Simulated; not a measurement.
Crystal: CaCN₂, the end point of a relaxation at fixed volume with DFT PBE, scalar-relativistic, plane waves, PAW.

```yaml
crystal:
  lattice:
    - [3.76755, 0.00000, 0.00000]
    - [-1.88378, 3.26280, 0.00000]
    - [0.00000, 0.00000, 14.90458]
  atoms:
    - { symbol: Ca, position: [0.00000, 0.00000, 0.00000] }
    - { symbol: C, position: [0.66667, 0.33333, 0.83333] }
    - { symbol: N, position: [0.66667, 0.33333, 0.75029] }
    - { symbol: N, position: [0.66667, 0.33333, 0.91638] }
    - { symbol: Ca, position: [0.66667, 0.33333, 0.33333] }
    - { symbol: C, position: [0.33333, 0.66667, 0.16667] }
    - { symbol: N, position: [0.33333, 0.66667, 0.08362] }
    - { symbol: N, position: [0.33333, 0.66667, 0.24971] }
    - { symbol: Ca, position: [0.33333, 0.66667, 0.66667] }
    - { symbol: C, position: [0.00000, 0.00000, 0.50000] }
    - { symbol: N, position: [0.00000, 0.00000, 0.41695] }
    - { symbol: N, position: [0.00000, 0.00000, 0.58305] }
```

**What does its first Brillouin zone look like, and which path through it is standard?**

It has a rhombohedral lattice (hR; extended symbol hR1). The zone is a truncated octahedron in its combinatorial type: 14 faces (6 with 4 edges, 8 with 6 edges), 36 edges, 24 vertices. Path: Γ–T–H₂ | H₀–L–Γ–S₀ | S₂–F–Γ.

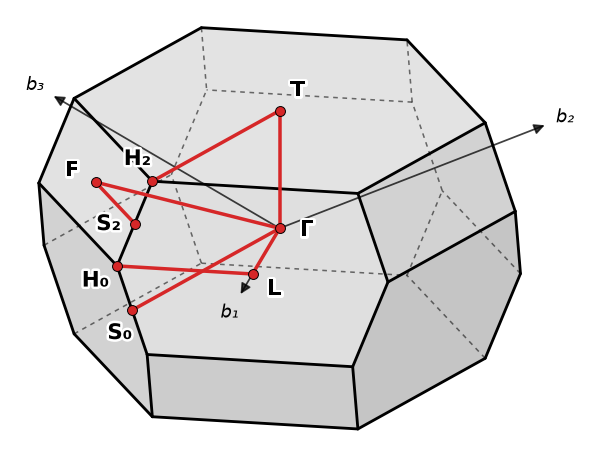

Labels and path follow the convention of Hinuma et al. (2017), as computed by seekpath; the arrows show the directions of the reciprocal primitive vectors b₁, b₂, b₃, in which coordinates are given; lengths include the factor 2π.

```csv
point,k₁,k₂,k₃,length of k (1/Å)
Γ,0,0,0,0.000
T,1/2,1/2,1/2,0.632
L,1/2,0,0,0.986
F,1/2,0,1/2,1.051
S₀,0.349,−0.349,0,1.165
S₂,0.651,0,0.349,1.165
H₀,1/2,−0.199,0.199,1.188
H₂,0.801,0.199,1/2,1.188
```

The PBE fixed-volume relaxation behind this (4 atoms in its input) took 44 s on one thread of Arm Neoverse N1. Command: `dft run input.yaml --threads 1 --pin off --max-ram 2560MiB --backend cpu --events-out ev --progress --plain --runs-dir out`. The host was shared, and the program was a development build.
